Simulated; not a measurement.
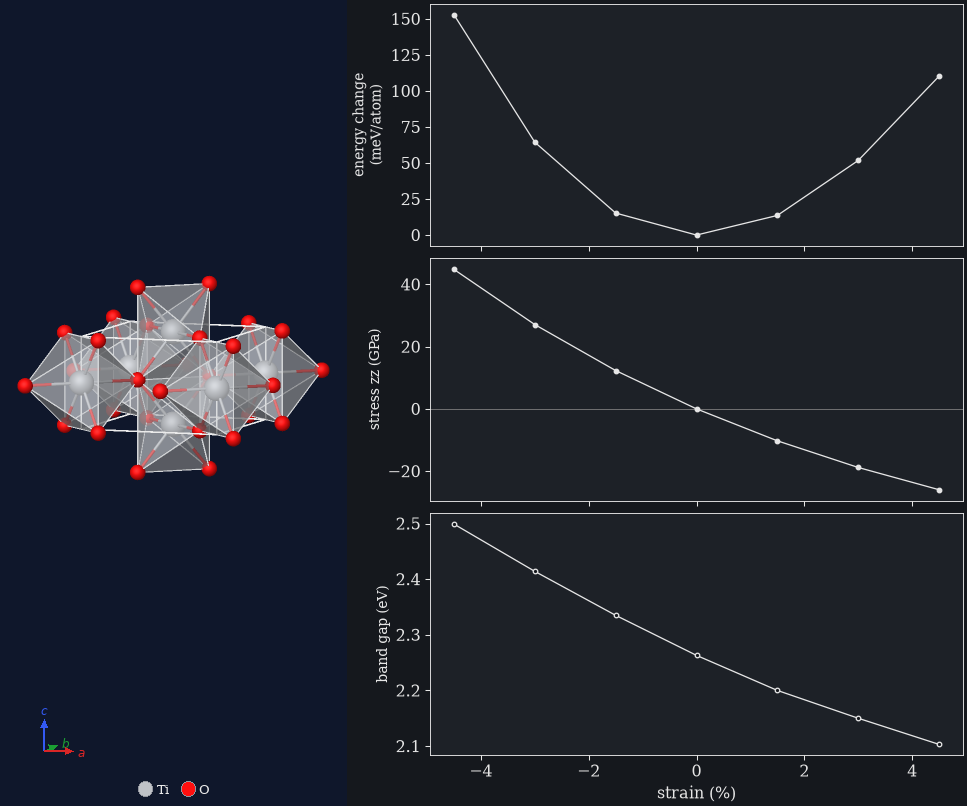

The picture above shows the energy change, stress zz and band gap against strain for TiO₂, space group P4_2/mnm (No. 136). The cell is drawn beside the plot.

Cell as given: a = 4.640 Å, b = 4.640 Å, c = 3.006 Å, α = 90.00°, β = 90.00°, γ = 90.00°; 6 atoms.

Method: energy, stress and cell of a relaxed crystal along a series of strains, atoms and what the cell freedom names relaxed within the symmetry; stress is positive in compression; plane waves with PAW datasets, Γ-centred k mesh; energies extrapolated to zero smearing. Level: PBE+U, no spin polarisation. Hubbard U_eff: Ti d 4 eV.

- wave cutoff: 420 eV
- k mesh: 6×6×10
- occupations: Gaussian
- smearing width: 0.02 eV
- strain kind: isotropic
- cell freedom: cell held, all vectors scaled

Q: Does the undistorted structure sit at the bottom of the curve?

A: Yes: the energy rises on both sides of the starting structure, which is therefore a minimum along this path.

Q: What does the stress zz do across the range?

A: It falls from 44.82 GPa at strain −4.5 % to −25.96 GPa at 4.5 %, and changes sign near 0.0 %.

Wall times with 6 atoms in the input: PBE+U single point, 9.8 s; PBE+U relaxation (6 runs), 25 to 32 s each. They ran on one thread of Arm Neoverse V2. This isn't a like-for-like benchmark. The hosts were shared, and the program was a development build.
